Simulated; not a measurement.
# Energy of TiPbO$_{3}$ along an even scaling of the cell

System: TiPbO$_{3}$ (Pm-3m, 5 atoms in the cell).
Method: Kohn-Sham DFT of a periodic cell, PBE, built-in PAW, no spin polarisation.

The 5 runs differ only in the geometry, by an even scaling of the cell at fixed fractional positions. The structure derives from a Materials Project entry.

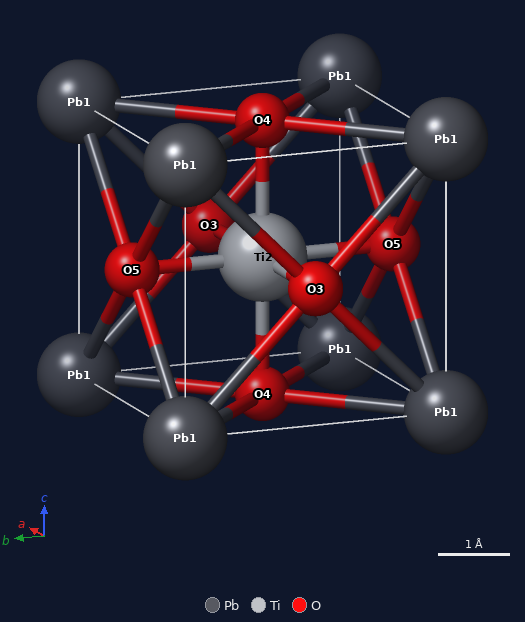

Figure 1. The structure of run 3 (ball-and-stick view of the cell of the calculation, seen at an oblique angle; atoms are numbered from 1 in the order of the input).

**Input of run 3**
```yaml
crystal:
  lattice:
    - [3.9953348588, 0.0, 0.0]
    - [0.0, 3.9953348588, 0.0]
    - [0.0, 0.0, 3.9953348588]
  atoms:
    - { symbol: Pb, position: [0.0, 0.0, 0.0] }
    - { symbol: Ti, position: [0.5, 0.5, 0.5] }
    - { symbol: O, position: [0.0, 0.5, 0.5] }
    - { symbol: O, position: [0.5, 0.5, 0.0] }
    - { symbol: O, position: [0.5, 0.0, 0.5] }
hamiltonian:
  xc: pbe
  pseudopotentials: { kind: paw }
kpoints:
  mp_grid: { grid: [7, 7, 7] }
scf:
  occupations: { method: fermi_dirac, width: 0.05 }
output:
  forces: true
  stress: true
  eigenvalues: true
```

Command:
```bash
dft run input.yaml --threads 2 --pin off --max-ram 5120MiB --backend cpu --events-out ev --progress --plain --runs-dir out
```

Run 2 differs from it as follows:
```diff
-    - [3.9953348588, 0.0, 0.0]
-    - [0.0, 3.9953348588, 0.0]
-    - [0.0, 0.0, 3.9953348588]
+    - [3.9424102846, 0.0, 0.0]
+    - [0.0, 3.9424102846, 0.0]
+    - [0.0, 0.0, 3.9424102846]
```

**Results, with one run withheld**

```tsv
run	volume per atom (Å³)	free energy per atom, from the lowest run given (meV)	pressure (GPa)	gap on the mesh (eV)
1	11.755	22.31	11.86	1.79
2	12.255	?	?	?
3	12.755	0.00	−3.58	1.85
4	13.005	7.92	−6.50	1.86
5	13.255	20.19	−9.10	1.86
```

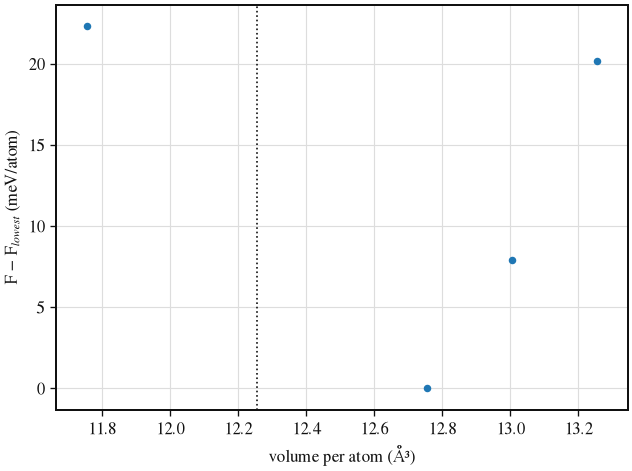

Figure 2. Free energy per atom of the runs given; the dotted line marks run 2.

Estimate the energy of run 2 from the others.

A quadratic polynomial in V^(−2/3) (the Birch–Murnaghan form), fitted to the 4 runs given, misses them by at most 0.01 meV per atom. With x = V^(−2/3) − 0.18399 Å⁻², it reads F = −1.5821 − 1609.8 x + 4.3882e+05 x² (meV per atom). At run 2 it gives −0.73 meV per atom, and the run itself gives −0.86. The slope of the fit gives a pressure −dF/dV of 3.32 GPa there, and the run prints 3.29 GPa. The fit has its minimum at 12.484 Å³ per atom, where V d²F/dV² gives 173 GPa: the bulk modulus at this level, since symmetry fixes the shape and the positions. The gap on the mesh goes, without turning, from 1.79 eV in run 1 to 1.86 eV in run 5; run 2 has 1.83 eV. These are gaps of this functional on this mesh, which can miss the band edges; they aren't the measured gap.

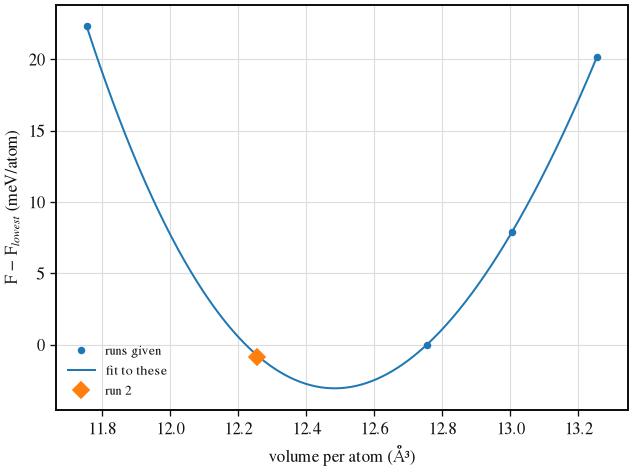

Figure 3. The fit and the withheld run.

**Output, shortened to warnings, some set-up lines, iterations and results (run 2)**
```
Basis set: ecut = 420 eV, 1213 PW (Γ), exchange–correlation on 54×54×54 points (8 copies of the dense FFT grid, shifted against one another)
Symmetry: 48 space group operations
k-points: 20 of 343
Initial density: superposition of atomic densities (neutral atoms: chi_scale 0, normalization atom), corrected by the library's trained network
[...]
SCF iter   1: F=—  HF=-16112.326993 eV  |F-HF|=—  |Δ(HF+E_count)|=         —  Δρ=1.46e-3  dr2=1.83e-3  ethr=1.77e-3  ⟨swp⟩=6.4  Hψ=2566  notcnv=0
SCF iter   2: F=—  HF=-16112.327033 eV  |F-HF|=—  |Δ(HF+E_count)|=   4.01e-5  Δρ=7.45e-4  dr2=5.71e-4  ethr=4.17e-6  ⟨swp⟩=1.6  Hψ=744  notcnv=0
SCF iter   3: F=—  HF=-16112.327046 eV  |F-HF|=—  |Δ(HF+E_count)|=   1.25e-5  Δρ=1.87e-4  dr2=2.67e-5  ethr=1.30e-6  ⟨swp⟩=2.0  Hψ=683  notcnv=0  defer=1
SCF iter   4: F=—  HF=-16112.326373 eV  |F-HF|=—  |Δ(HF+E_count)|=   6.73e-4  Δρ=4.39e-5  dr2=1.23e-6  ethr=6.07e-8  ⟨swp⟩=2.2  Hψ=930  notcnv=0  defer=1
SCF iter   5: F=-16112.326373 eV  HF=-16112.326373 eV  |F-HF|=6.47e-8  |Δ(HF+E_count)|=   8.79e-8  Δρ=1.25e-5  dr2=5.30e-8  ethr=2.80e-9  ⟨swp⟩=2.0  Hψ=730  notcnv=0  defer=1
SCF iter   6: F=-16112.326373 eV  HF=-16112.326373 eV  |F-HF|=3.64e-11  |Δ(HF+E_count)|=   7.65e-8  Δρ=2.96e-6  dr2=4.19e-9  ethr=1.21e-10  ⟨swp⟩=5.3  Hψ=2192  notcnv=0
SCF 1 converged in 6 iterations: F = -16112.326373 eV  dr2 = 4.19e-9
SCF converged after 6 iterations
Free energy (F): -16112.326373 eV
Harris-Foulkes:  -16112.326373 eV  (|F-HF|=3.64e-11)
Internal energy: -16112.326373 eV  (E = F + TS)
E sigma→0 (E₀):  -16112.326373 eV
Fermi energy:    11.527100 eV
--- Per-component energies (eV) ---
  E_band       = -154.544924
  E_kinetic    = 1084.816884
  E_local      = -2556.785115  (includes V_loc(G=0)·N_el)
  E_nonlocal   = 496.444964
  E_hartree    = 981.342501
  E_xc         = -543.042064
  E_vxc        = -541.112701  (∫ρ·V_xc dr)
  E_paw        = -11920.023381  (= ΣΔE_a)
  E_vpaw       = -600.599478  (= ΣTr[D̂ρ^β])
  E_aug_tail   = 0.007436  (compensation charges beyond the density's cutoff)
  E_ewald      = -3655.087598
  E_smearing   = -0.000000  (= −TS)
  E_closure    = 0.000000  (closes the sum)
  Σ components = -16112.326373   (vs F -16112.326373, Δ=0.00e0)
--- Forces (eV/Å), atoms counted from 1 ---
  atom   1  Pb    -0.00000000    -0.00000000    -0.00000000
  atom   2  Ti     0.00000000     0.00000000     0.00000000
  atom   3  O      0.00000000     0.00000000     0.00000000
  atom   4  O      0.00000000     0.00000000     0.00000000
  atom   5  O      0.00000000    -0.00000000    -0.00000000
  max |Σ_I F_I| component: 5.59e-29 eV/Å
--- Stress (GPa, compression-positive) ---
        3.291585       0.000000      -0.000000
        0.000000       3.291585       0.000000
        0.000000       0.000000       3.291585
  P = ⅓ Tr σ = 3.2916 GPa (32.916 kbar)
```

Notes: Spin–orbit coupling is left out, which matters for Pb.
